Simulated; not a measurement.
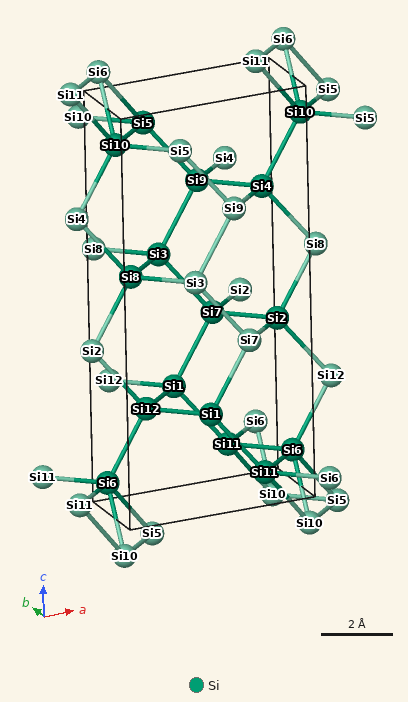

The structure (ball-and-stick view of the cell of the calculation, seen slightly off an axis; neighbours outside the cell are drawn fainter; atoms are numbered from 1 in the order of the input). Near neighbours in the crystal (not all of them lie inside the picture): Si has 4 Si at 2.37 to 2.56 Å; Si has 5 Si at 2.16 to 2.56 Å.

**Si: a failed or faulty run and its cure**

System: Si (P-1, 12 atoms in the cell).
Method of run A: DFT, PBE, plane waves, PAW, PAW set soft_1.

The structure derives from an entry of the Crystallography Open Database. Text and figures count atoms from 1; the logs count them from 0 in places.

## The input, run A
```yaml
crystal:
  lattice:
    - [5.4695214896, 0.0, 0.0]
    - [0.0, 2.7347607448, -2.7347607448]
    - [1.3673803724, 8.8879724207, 7.5205920483]
  atoms:
    - { symbol: Si, position: [0.4375041667, -0.0624958333, 0.2499833333] }
    - { symbol: Si, position: [-0.1041625, 0.3958375, 0.41665] }
    - { symbol: Si, position: [0.3541708333, -0.1458291667, 0.5833166667] }
    - { symbol: Si, position: [-0.1874958333, 0.3125041667, 0.7499833333] }
    - { symbol: Si, position: [0.2708375, -0.2291625, 0.91665] }
    - { symbol: Si, position: [-0.0208291667, 0.4791708333, 0.0833166667] }
    - { symbol: Si, position: [0.6458375, -0.1041625, 0.41665] }
    - { symbol: Si, position: [0.1041708333, 0.3541708333, 0.5833166667] }
    - { symbol: Si, position: [0.5625041667, -0.1874958333, 0.7499833333] }
    - { symbol: Si, position: [0.0208375, 0.2708375, 0.91665] }
    - { symbol: Si, position: [0.7291708333, -0.0208291667, 0.0833166667] }
    - { symbol: Si, position: [0.1875041667, 0.4375041667, 0.2499833333] }
basis:
  ecutwfc: "400 K"
kpoints:
  mp_grid: { grid: [5, 7, 3] }
hamiltonian:
  xc: pbe
  pseudopotentials: { kind: paw, paw: { folder: soft_1 } }
scf:
  occupations: { method: gaussian, width: 0.05 }
  max_iter: 75
output:
  forces: true
  eigenvalues: true
  stress: true
```

Command:
```bash
dft run input.yaml --threads 2 --pin off --max-ram 4096MiB --backend cpu --events-out ev --progress --plain --runs-dir out
```

Hardware: 2 threads of Arm Neoverse N1, 98 GiB of memory available, shared host.

## Output (run A)
```
Error: inconsistent input (basis.ecutwfc, kpoints): the smallest per-k basis holds n_pw = 0 plane waves (k-point 1, counted from 0 among those solved) but the deck needs at least 25 band(s) per channel, and no run solves more bands than the smallest per-k basis has plane waves; raise basis.ecutwfc until the smallest per-k basis, which caps the automatic band count, holds at least 25 plane waves
```

**What should be changed in this input?**

A setting was made wrong on purpose: a cutoff in the wrong unit (`basis.ecutwfc`). The program refused the input: “inconsistent input (basis.ecutwfc, kpoints): the smallest per-k basis holds n_pw = 0 plane waves (k-point 1, counted from 0 among those solved) but the deck needs at least 25 band(s) per channel, and no run solves more bands than the smallest per-k basis has plane waves …”

A run of the same system that converges differs from this input as follows (lines with − go, lines with + come):
```diff
-  ecutwfc: "400 K"
+  ecutwfc: 420
-  max_iter: 75
```

## Output, shortened to warnings, some set-up lines, iterations and results (run B)
```
Basis set: ecut = 420 eV, 4823 PW (Γ), exchange–correlation on 80×54×160 points (8 copies of the dense FFT grid, shifted against one another)
Symmetry: 2 space group operations
k-points: 53 of 105
Initial density: superposition of atomic densities (chi_scale 0.1, normalization cell)
[...]
SCF iter   1: F=—  HF=-7627.757761 eV  |F-HF|=—  |Δ(HF+E_count)|=         —  Δρ=4.19e-2  dr2=4.18e0  ethr=3.10e-3  ⟨swp⟩=7.9  Hψ=11364  notcnv=0  defer=50
SCF iter   2: F=—  HF=-7627.148352 eV  |F-HF|=—  |Δ(HF+E_count)|=   6.09e-1  Δρ=2.55e-2  dr2=1.66e0  ethr=3.10e-3  ⟨swp⟩=1.2  Hψ=2347  notcnv=0  defer=111
SCF iter   3: F=—  HF=-7626.771769 eV  |F-HF|=—  |Δ(HF+E_count)|=   3.77e-1  Δρ=3.00e-3  dr2=4.01e-2  ethr=3.10e-3  ⟨swp⟩=3.0  Hψ=3229  notcnv=0  defer=111
SCF iter   4: F=—  HF=-7626.786448 eV  |F-HF|=—  |Δ(HF+E_count)|=   1.47e-2  Δρ=7.92e-4  dr2=4.86e-3  ethr=8.36e-5  ⟨swp⟩=3.0  Hψ=3293  notcnv=0  defer=277
SCF iter   5: F=—  HF=-7626.788403 eV  |F-HF|=—  |Δ(HF+E_count)|=   1.96e-3  Δρ=1.82e-4  dr2=3.25e-4  ethr=1.01e-5  ⟨swp⟩=2.6  Hψ=2766  notcnv=0  defer=277
SCF iter   6: F=—  HF=-7626.788494 eV  |F-HF|=—  |Δ(HF+E_count)|=   9.10e-5  Δρ=4.82e-5  dr2=4.39e-5  ethr=6.78e-7  ⟨swp⟩=2.2  Hψ=2471  notcnv=0  defer=277
SCF iter   7: F=—  HF=-7626.788392 eV  |F-HF|=—  |Δ(HF+E_count)|=   1.02e-4  Δρ=1.51e-5  dr2=2.49e-6  ethr=9.14e-8  ⟨swp⟩=2.7  Hψ=2819  notcnv=0  defer=277
SCF iter   8: F=—  HF=-7626.788393 eV  |F-HF|=—  |Δ(HF+E_count)|=   8.12e-7  Δρ=4.62e-6  dr2=1.26e-7  ethr=5.18e-9  ⟨swp⟩=2.4  Hψ=2581  notcnv=0  defer=277
SCF iter   9: F=-7626.788393 eV  HF=-7626.788393 eV  |F-HF|=1.84e-9  |Δ(HF+E_count)|=   1.07e-7  Δρ=1.39e-6  dr2=1.49e-8  ethr=2.08e-10  ⟨swp⟩=14.9  Hψ=11378  notcnv=0
SCF 1 converged in 9 iterations: F = -7626.788393 eV  dr2 = 1.49e-8
SCF converged after 9 iterations
Free energy (F): -7626.788393 eV
Harris-Foulkes:  -7626.788393 eV  (|F-HF|=1.84e-9)
Internal energy: -7626.784555 eV  (E = F + TS)
E sigma→0 (E₀):  -7626.786474 eV
Entropy (-TS):   -0.003838 eV (-0.320 meV/atom)
Fermi energy:    6.258310 eV
--- Per-component energies (eV) ---
  E_band       = 44.493329
  E_kinetic    = 484.584886
  E_local      = -326.469675  (includes V_loc(G=0)·N_el)
  E_nonlocal   = 272.507261
  E_hartree    = 101.049217
  E_xc         = -675.357077
  E_vxc        = -570.084152  (∫ρ·V_xc dr)
  E_paw        = -6137.802913  (= ΣΔE_a)
  E_vpaw       = -18.144119  (= ΣTr[D̂ρ^β])
  E_aug_tail   = 0.000462  (compensation charges beyond the density's cutoff)
  E_ewald      = -1345.296715
  E_smearing   = -0.003838  (= −TS)
  E_closure    = -0.000000  (closes the sum)
  Σ components = -7626.788393   (vs F -7626.788393, Δ=0.00e0)
--- Forces (eV/Å), atoms counted from 1 ---
  atom   1  Si    -0.14322017     0.03178704    -0.03968306
  atom   2  Si    -0.11185003    -0.02506596    -0.02930507
  atom   3  Si    -0.03675455     0.04572321     0.00035987
  atom   4  Si    -0.26124269     0.18163376    -0.05796612
  atom   5  Si     0.66873774     0.49018381    -0.25184475
  atom   6  Si     0.06816021     3.35554628     1.08398053
  atom   7  Si     0.03675455    -0.04572321    -0.00035987
  atom   8  Si     0.11185003     0.02506596     0.02930507
  atom   9  Si     0.14322017    -0.03178704     0.03968306
  atom  10  Si    -0.06816021    -3.35554628    -1.08398053
  atom  11  Si    -0.66873774    -0.49018381     0.25184475
  atom  12  Si     0.26124269    -0.18163376     0.05796612
  max |Σ_I F_I| component: 4.44e-16 eV/Å
--- Stress (GPa, compression-positive) ---
        0.510793       0.044762      -0.712914
        0.044762       1.951009       1.383682
       -0.712914       1.383682       0.718618
  P = ⅓ Tr σ = 1.0601 GPa (10.601 kbar)
```

## The two runs side by side

| quantity | run A | run B |
| --- | --- | --- |
| outcome | refused | converged |
| free energy per atom (eV) | – | −635.5657 |
| gap on the mesh (eV) | – | 0.00 |
| pressure (GPa) | – | 1.06 |
| volume per atom (Å³) | – | 20.45 |
| largest force (eV/Å) | – | 3.527 |
| SCF iterations | – | 9 |
| irreducible k-points | – | 53 |
| plane waves at Γ | – | 4823 |
